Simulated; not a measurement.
# Calculations on ScCd

### Relaxation

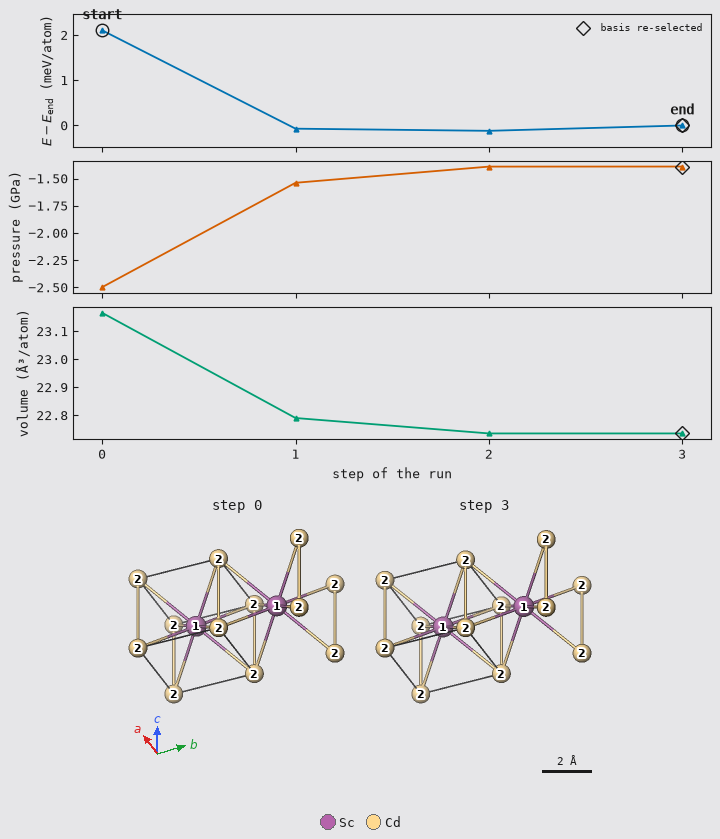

First and last geometry of a relaxation of crystalline ScCd (set up in P4/mmm), with the history of the run. Style: ball-and-stick. Shown: the cell of the calculation, repeated 1 × 2 × 1 with one cell outlined, from a free direction.

Case: biaxial strain in the a-b plane of +3.0 %; c and atoms relaxed.

The calculation used DFT PBE, scalar-relativistic, plane waves, PAW.

The input:
```yaml
crystal:
  lattice:
    - [3.6492413087, 0.0, 0.0]
    - [0.0, 3.6492413087, 0.0]
    - [0.0, 0.0, 3.4791795778]
  atoms:
    - { symbol: Sc, position: [0.5, 0.5, 0.5] }
    - { symbol: Cd, position: [0.0, 0.0, 0.0] }
basis:
  ecutwfc: 420
kpoints:
  mp_grid: { grid: [12, 12, 12] }
hamiltonian:
  xc: pbe
scf:
  occupations: { method: gaussian, width: 0.1 }
output:
  forces: true
  stress: true
  eigenvalues: true
relax:
  adjacent_minimum: "off"
  f_tol: 0.008
  max_steps: 40
  cell: { stress_tol: 0.015, fix: [a, b, gamma] }
```

Q: What do the curves and the structures tell?

A: It converged. No atom moves by more than 0.005 Å relative to the cell. The drawn cell changes as follows: a = b unchanged at 3.649 Å, c 3.479 → 3.414 Å (−1.9 %); the volume changes by −1.9 %. Among the contacts that change: Cd2–Cd2 3.479 → 3.414 Å, Sc1–Sc1 3.479 → 3.414 Å, Sc1–Cd2 3.112 → 3.094 Å. The space group stays P4/mmm (No. 123). Over 2 accepted moves (3 points after the start) the energy falls by 2.1 meV per atom. All forces vanish by symmetry, so only the cell relaxes. The pressure goes from −2.50 to −1.39 GPa. The SCF was repeated once at an unchanged geometry on a basis and grid sized afresh for the cell, which shifted the energy by 0.1 meV per atom at most. The run took of the order of 13 core-seconds on a shared host.

### Relaxation

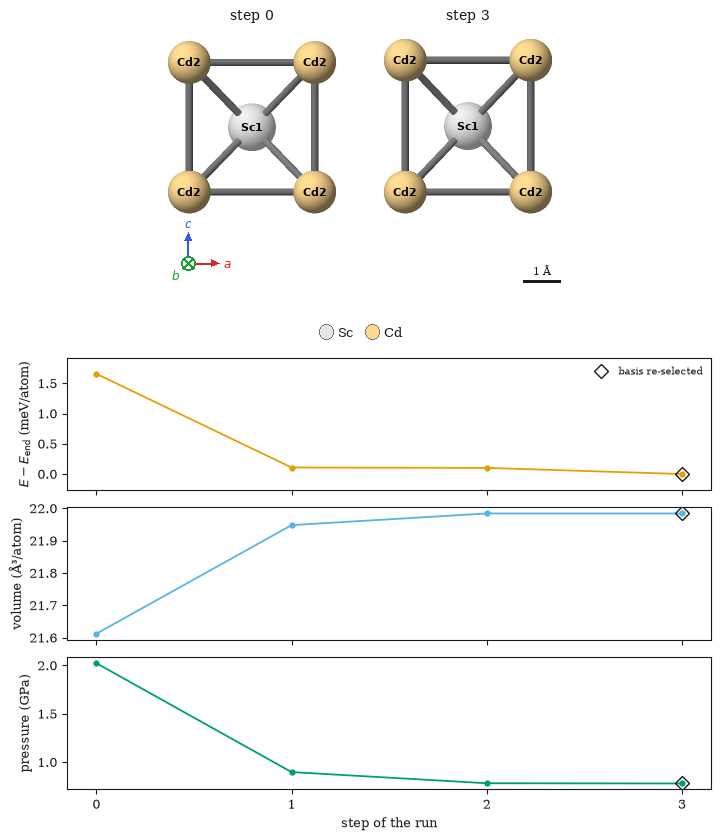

First and last geometry of a relaxation of solid ScCd (set up in P4/mmm), with the history of the run. Style: ball-and-stick. Shown: the cell of the calculation, along the b axis.

Case: biaxial strain in the a-b plane of -2.0 %; c and atoms relaxed.

These are results of DFT PBE, scalar-relativistic, plane waves, PAW, not measurements.

Input file:
```yaml
crystal:
  lattice:
    - [3.4720936724, 0.0, 0.0]
    - [0.0, 3.4720936724, 0.0]
    - [0.0, 0.0, 3.5854681596]
  atoms:
    - { symbol: Sc, position: [0.5, 0.5, 0.5] }
    - { symbol: Cd, position: [0.0, 0.0, 0.0] }
basis:
  ecutwfc: 420
kpoints:
  mp_grid: { grid: [12, 12, 12] }
hamiltonian:
  xc: pbe
scf:
  occupations: { method: gaussian, width: 0.1 }
output:
  forces: true
  stress: true
  eigenvalues: true
relax:
  adjacent_minimum: "off"
  f_tol: 0.008
  max_steps: 40
  cell: { stress_tol: 0.015, fix: [a, b, gamma] }
```

Question: Did the run converge, and what did it change?

Answer: It converged. No atom moves by more than 0.005 Å relative to the cell. The volume changes by +1.7 %, with a = b unchanged at 3.472 Å, c 3.585 → 3.647 Å (+1.7 %). Near-neighbour distances that change, for instance: Cd2–Cd2 3.585 → 3.647 Å, Sc1–Sc1 3.585 → 3.647 Å, Sc1–Cd2 3.040 → 3.058 Å. The space group stays P4/mmm (No. 123). After 2 accepted moves (3 points after the start) the energy has fallen by 1.7 meV per atom. All forces vanish by symmetry, so only the cell relaxes. Pressure: 2.02 GPa at the start and 0.78 GPa at the end. The SCF was repeated once at an unchanged geometry on a basis and grid sized afresh for the cell, which shifted the energy by 0.1 meV per atom at most. The run took roughly 13 core-seconds on a shared host.

```tsv
step	E − E(0), meV/atom	pressure, GPa	volume, Å³/atom	note
0	0.00	2.02	21.612	
1	-1.55	0.90	21.948	
2	-1.56	0.78	21.984	
3	-1.66	0.78	21.984	same geometry, new basis
```

### A change

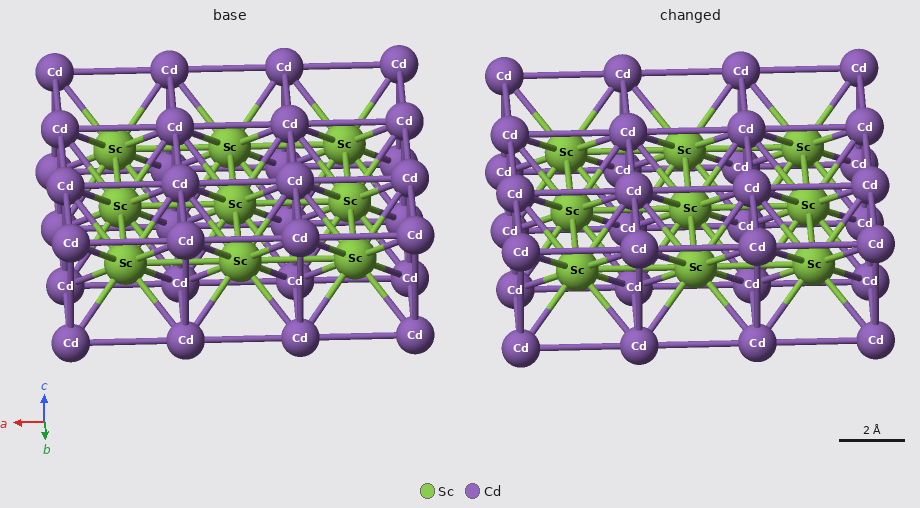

Left: solid ScCd (set up in Pm-3m). Right: the same structure after one change, at the same scale. A ball-and-stick model of the cell of the calculation, repeated 3 × 3 × 1 with one cell outlined, seen from a free direction.

Theory: DFT PBE, scalar-relativistic, plane waves, PAW. Settings: plane-wave cutoff 420 eV; k-point mesh 12 × 12 × 12; occupations gaussian; smearing width 0.1 eV; no spin polarisation.

### Which change leads from the left to the right?

Biaxial strain in the a–b plane, +3.0 %, is applied. The c axis and the atoms are relaxed.

### How do the computed properties respond?

It costs 8.6 meV per atom. Pressure: 0.0 GPa before, −1.4 GPa after. The principal stresses (compression positive) are 0.0 GPa along c and −2.1 GPa across it. The drawn cell changes as follows: a = b 3.543 → 3.649 Å (+3.0 %), c 3.543 → 3.414 Å (−3.6 %); the volume changes by +2.2 %. No atom moves by more than 0.005 Å relative to the cell. Some distances before and after: Sc–Sc 3.543 → 3.414 to 3.649 Å, Cd–Cd 3.543 → 3.414 to 3.649 Å, Cd–Sc 3.068 → 3.094 Å. The space group (tolerance 0.01 Å) goes from Pm-3m (No. 221) to P4/mmm (No. 123).

### Series

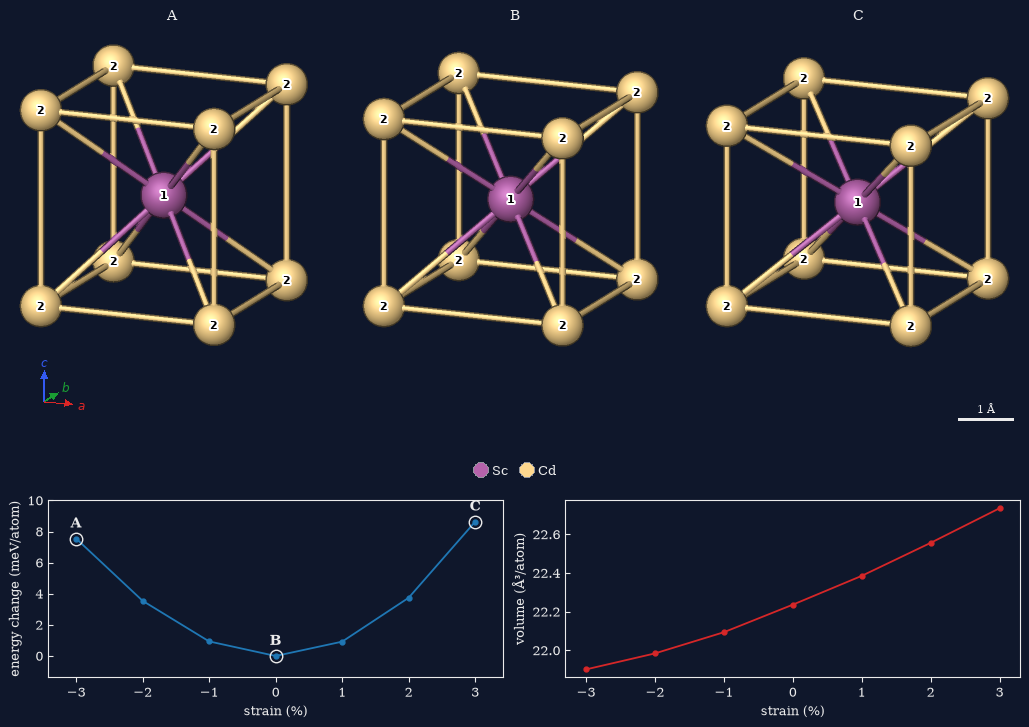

Members of a series of calculations on crystalline ScCd (set up in Pm-3m), marked on the first curve. The picture is a ball-and-stick view of the cell of the calculation, seen slightly off an axis.

Computed with DFT PBE, scalar-relativistic, plane waves, PAW. (plane-wave cutoff 420 eV; k-point mesh 12 × 12 × 12; occupations gaussian; smearing width 0.1 eV; no spin polarisation)

Q: Which kind of strain is it, and how does the structure respond?

A: Biaxial strain in the a–b plane, c and atoms relaxed. A (strain −3.0 %): energy change 7.6 meV/atom, volume 21.90 Å³ per atom. B (strain 0.0 %): energy change 0.0 meV/atom, volume 22.24 Å³ per atom. C (strain 3.0 %): energy change 8.6 meV/atom, volume 22.74 Å³ per atom. The rest compares A with C. The drawn cell changes as follows: a = b 3.437 → 3.649 Å (+6.2 %), c 3.709 → 3.414 Å (−7.9 %); the volume changes by +3.8 %. Near-neighbour distances before and after: Sc–Sc 3.709 → 3.414 Å, Cd–Cd 3.709 → 3.414 Å, Sc–Sc 3.437 → 3.649 Å.
